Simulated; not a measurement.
Input structure:

```
W S
1.0
     4.99111    0.00000    0.00000
     0.00000    4.99111    0.00000
     0.00000    0.00000    4.88299
W S
1 4
Direct
  0.00000 0.00000 0.00000
  0.25594 0.25594 0.25314
  0.74406 0.25594 0.74686
  0.25594 0.74406 0.74686
  0.74406 0.74406 0.25314
```

**Characterise the structure given above.**

Formula: WS$_{4}$. Space group: P-42m (No. 111). Lattice: primitive tetragonal. Atoms per cell: 5 (1 W, 4 S). Around each W lie four S in a tetrahedral arrangement at 2.19 Å. S is linked to one W at 2.19 Å. The bonds build separate WS4 groups.

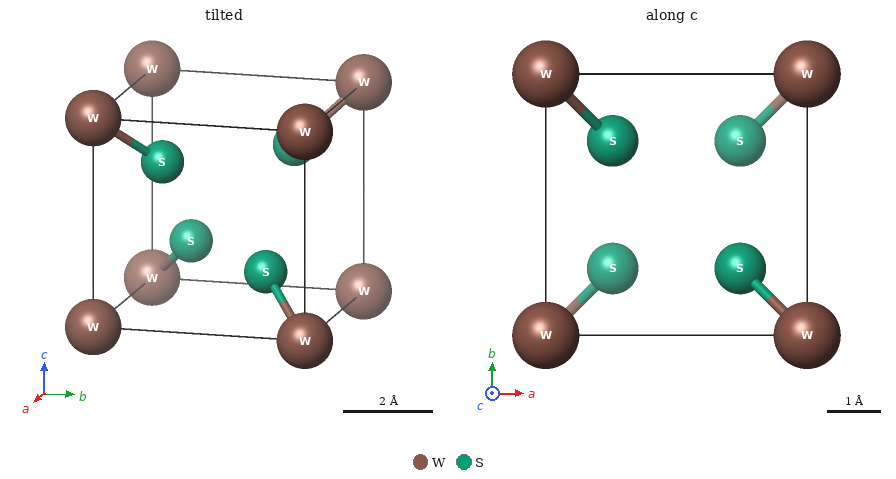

The crystal in a ball-and-stick representation, seen slightly off an axis and along the c axis. Atoms at the boundary of the conventional unit cell (the box) are drawn once for each face, edge or corner they touch. Colours: tungsten brown, sulfur teal.

Origin of the cell: a structure based on an entry of the Materials Project. Relaxation method: DFT PBE+D3(BJ), scalar-relativistic, plane waves, PAW.

Time and hardware: the PBE+D3(BJ) cell relaxation behind this (5 atoms in its input) took 88 s on 2 threads of Arm Neoverse V1, with a peak memory of 0.5 GiB. The host was shared with other jobs. The program was a development build.
